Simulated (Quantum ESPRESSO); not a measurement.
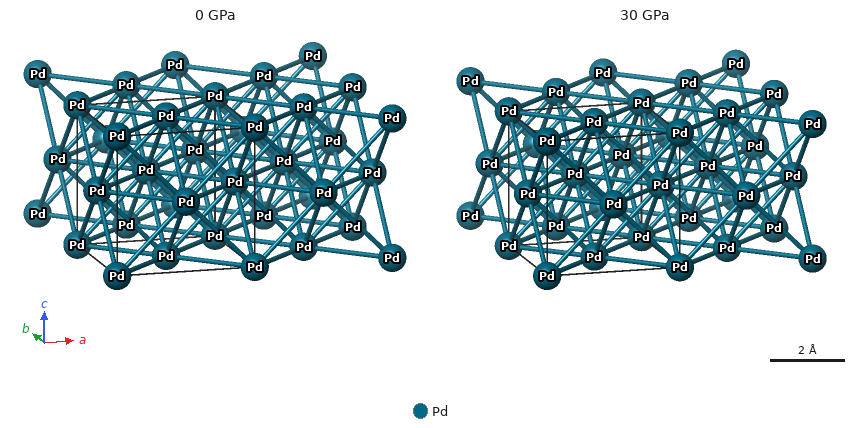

Solid Pd (set up in Fm-3m), relaxed (cell and atoms) at several target pressures. The picture shows the first and the last member. The picture is a ball-and-stick view of the conventional cell (4 times the calculation's cell), repeated 2 × 2 × 1 with one cell outlined, seen slightly off an axis. Lengths and directions refer to the drawn axes.

Computed with Quantum ESPRESSO 7.5: PBEsol, GBRV 1.5 PBEsol. (plane-wave cutoff 707.5 eV; k-point mesh 12 × 12 × 12; occupations fermi-dirac; smearing width 0.05 eV; no spin polarisation)

```tsv
pressure (GPa)	volume (Å³/atom)	a (Å)
0	14.592	3.879
2	14.455	3.867
5	14.264	3.850
10	?	?
20	13.496	3.779
30	13.097	3.742
```

### Estimate the missing row from the others, and compare with the calculation.

Murnaghan's form V = V₀(1 + B′P/B₀)^(−1/B′), with V₀ = 14.592 Å³ from the row at zero pressure, fits the other rows with B₀ = 208 GPa and B′ = 5.10 (largest miss 0.002 Å³). At 10 GPa it gives 14.592 × (1 + 5.10 × 10/208)^(−1/5.10) = 13.978 Å³ per atom. The calculation gives 13.979 Å³/atom (a = 3.824 Å). The estimate is 0.001 Å³/atom too low. From the first member to the last: Pd–Pd 2.743 → 2.646 Å.

The whole series:

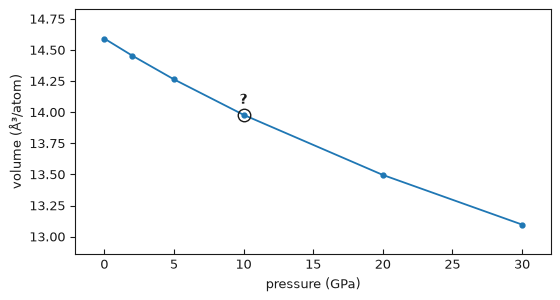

Whether another phase lies lower wasn't checked.

Cost: 6 timed runs behind this (PBEsol cell relaxation) took 13 to 20 s of wall time each (median 17 s), on 2 MPI ranks of Arm Neoverse V2. Launch command: `OMP_NUM_THREADS=1 mpirun -n 2 pw.x -nk 2 -in pw.in > pw.out`. The hosts were shared, so the times are rough.
